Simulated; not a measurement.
The structure in question:

```cif
data_structure
_symmetry_space_group_name_H-M 'P 3 m 1'
_symmetry_Int_Tables_number 156
_cell_length_a 3.9045
_cell_length_b 3.9045
_cell_length_c 15.9016
_cell_angle_alpha 90.000
_cell_angle_beta 90.000
_cell_angle_gamma 120.000
_cell_volume 209.94
loop_
_atom_site_label
_atom_site_type_symbol
_atom_site_symmetry_multiplicity
_atom_site_Wyckoff_symbol
_atom_site_fract_x
_atom_site_fract_y
_atom_site_fract_z
_atom_site_occupancy
Si1 Si 1 c 0.66667 0.33333 0.07590 1
Si2 Si 1 c 0.66667 0.33333 0.48157 1
Si3 Si 1 b 0.33333 0.66667 0.68441 1
Si4 Si 1 b 0.33333 0.66667 0.27874 1
Ge1 Ge 1 c 0.66667 0.33333 0.73544 1
Ge2 Ge 1 c 0.66667 0.33333 0.32977 1
Ge3 Ge 1 b 0.33333 0.66667 0.53260 1
Ge4 Ge 1 b 0.33333 0.66667 0.12693 1
```

**What does this file describe?**

Chemical formula SiGe. Space group P3m1 (No. 156), lattice primitive hexagonal. Cell content 4 Si, 4 Ge; Z = 4. Counting atoms within bonding range gives coordination numbers of Si 3 to 4 (mean 3.8) and Ge 3 to 4 (mean 3.8). The contacts within bonding distance build SiGe layers parallel to (001).

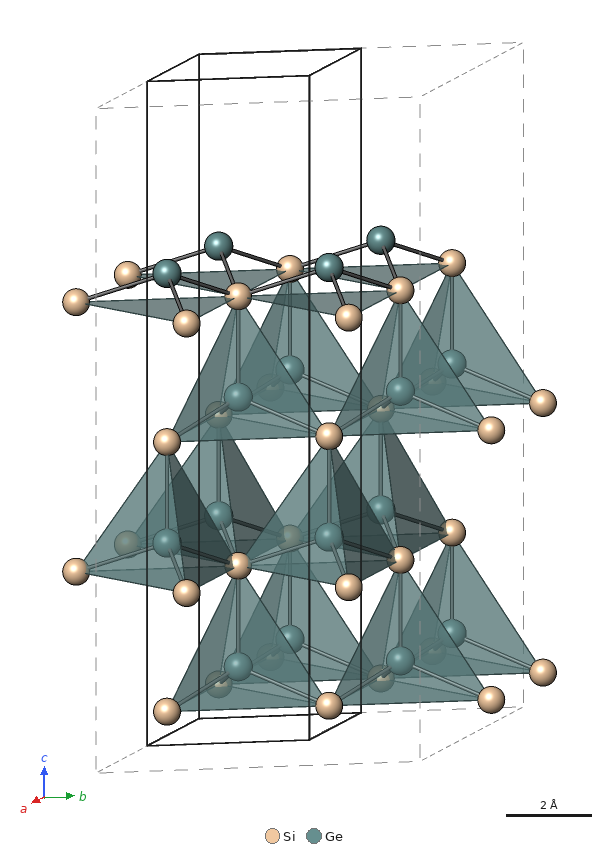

The figure gives a polyhedral picture of the atoms, viewed slightly off an axis. The conventional unit cell (solid box) is repeated to 2×2×1 cells. A few atoms beyond the faces are included.

The model was built from a structure listed in the Materials Project. The crystal was then opened or pressed together across a cut. An electronic-structure calculation with the program was run on it.

The LDA single point behind this (8 atoms in its input) took 9.6 s of wall time on 2 threads of Intel Xeon 6975P-C (Granite Rapids), with a peak memory of 0.61 GiB. Command: `dft run input.yaml --threads 2 --pin off --max-ram 5120MiB --backend cpu --events-out ev --progress --plain --runs-dir out`. The host was shared with other jobs. The program was a development build.
